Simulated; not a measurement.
## Electronic structure of CaAl$_{15}$O$_{24}$ (cell charge −1, with a compensating background) (cell with a defect) in real space

```
Ca Al O
1.0
    -4.77386   -2.75619    4.33829
     4.77386   -2.75619    4.33829
     0.00000    5.51238    4.33829
Ca Al O
1 15 24
Direct
  0.12893 0.12893 0.12893
  0.64671 0.64511 0.14948
  0.64511 0.14948 0.64671
  0.14948 0.64671 0.64511
  0.34690 0.34690 0.34690
  0.84939 0.84706 0.35658
  0.84706 0.35658 0.84939
  0.35658 0.84939 0.84706
  0.64852 0.64852 0.64852
  0.15293 0.14770 0.64381
  0.14770 0.64381 0.15293
  0.64381 0.15293 0.14770
  0.85268 0.85268 0.85268
  0.35262 0.35310 0.84927
  0.35310 0.84927 0.35262
  0.84927 0.35262 0.35310
  0.40471 0.59907 0.74998
  0.90686 0.09817 0.75514
  0.89771 0.59424 0.25024
  0.41541 0.09231 0.26188
  0.40753 0.25743 0.58882
  0.90264 0.74613 0.60173
  0.86743 0.27554 0.09540
  0.40610 0.75806 0.09665
  0.59907 0.74998 0.40471
  0.09231 0.26188 0.41541
  0.09817 0.75514 0.90686
  0.59424 0.25024 0.89771
  0.74998 0.40471 0.59907
  0.25024 0.89771 0.59424
  0.26188 0.41541 0.09231
  0.75514 0.90686 0.09817
  0.25743 0.58882 0.40753
  0.75806 0.09665 0.40610
  0.74613 0.60173 0.90264
  0.27554 0.09540 0.86743
  0.58882 0.40753 0.25743
  0.09540 0.86743 0.27554
  0.09665 0.40610 0.75806
  0.60173 0.90264 0.74613
```

These are results of DFT PBEsol, scalar-relativistic, plane waves, PAW, not measurements.

The density is the valence pseudo-density of a PAW calculation; it isn't the true density close to the nuclei.

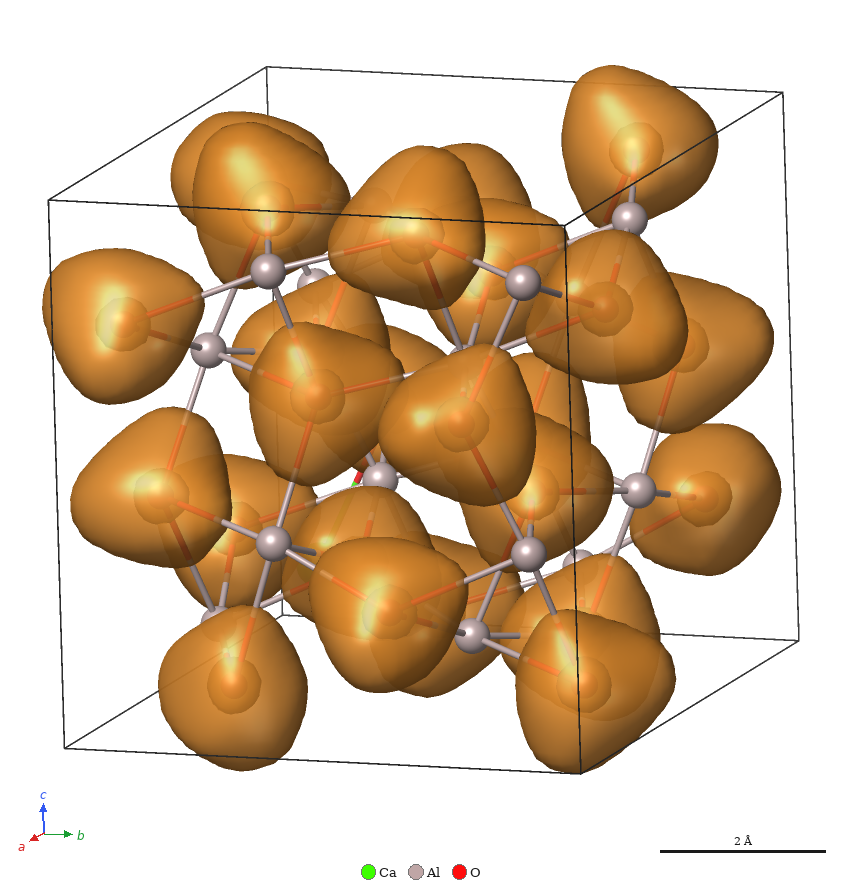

Figure 1. Isosurface of the ELF at 0.65 (orange), seen slightly off an axis. Core shells and regions of very low density are left out. Sticks mark near contacts.

### Where are the electrons localised?

The surface consists of 24 regions on O in which the atom's valence shell and bonds are merged, counted in one cell of 40 atoms. Any copies at cell faces, edges or corners count once. Along the contacts the grid gives the following. Al–O (1.79 Å): the ELF peaks at about 0.85 in the valence shell of O, 0.6 Å from its nucleus, and is about 0.80 at the midpoint. Ca–O (2.06 Å): the ELF peaks at about 0.85 in the valence shell of O, 0.6 Å from its nucleus, and drops to about 0.15 between the two atoms: a largely ionic contact.

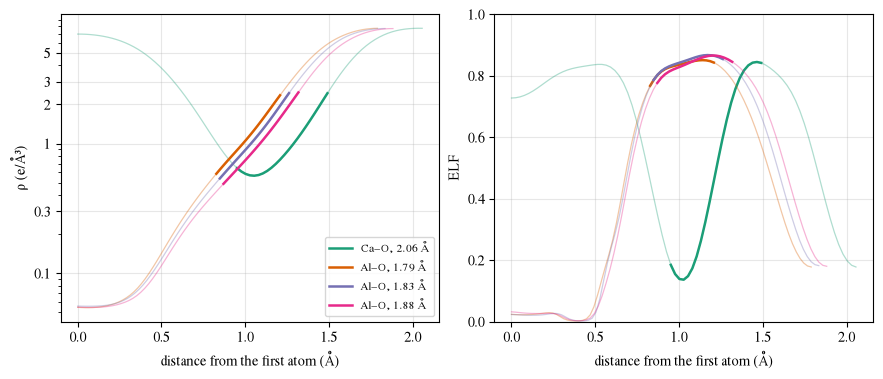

Figure 2. Valence electron density and electron localisation function along straight lines between neighbouring atoms. Thin, pale parts lie inside the atomic spheres.

### What can be read from the curves?

Ca–O (2.06 Å): ρ at the midpoint is about 0.57 e/Å³; the ELF peaks at about 0.85 in the valence shell of O, 0.6 Å from its nucleus, and drops to about 0.15 between the two atoms (a largely ionic contact).
Al–O (1.79 Å): ρ at the midpoint is about 0.74 e/Å³; the ELF peaks at about 0.85 in the valence shell of O, 0.6 Å from its nucleus, and is about 0.80 at the midpoint.
Al–O (1.83 Å): ρ is about 0.68 e/Å³ halfway; the ELF peaks at about 0.85 in the valence shell of O, 0.7 Å from its nucleus, and is about 0.80 at the midpoint.
Al–O (1.88 Å): ρ at the midpoint is about 0.61 e/Å³; the ELF peaks at about 0.85 in the valence shell of O, 0.7 Å from its nucleus, and is about 0.80 at the midpoint.

### Metal or insulator at this level of theory?

It is gapped, with a Kohn–Sham gap of 6.7 eV at the computed k-points (the band edges may lie off the mesh, which would make the gap smaller).

The PBEsol relaxation behind this (40 atoms in its input) took 11 s on 8 threads of Arm Neoverse V2, with a peak memory of 0.64 GiB. Command: `dft run input.yaml --threads 8 --pin off --max-ram 16384MiB --backend cpu --events-out ev --progress --plain --runs-dir out`. The host was shared, and the program was a development build.
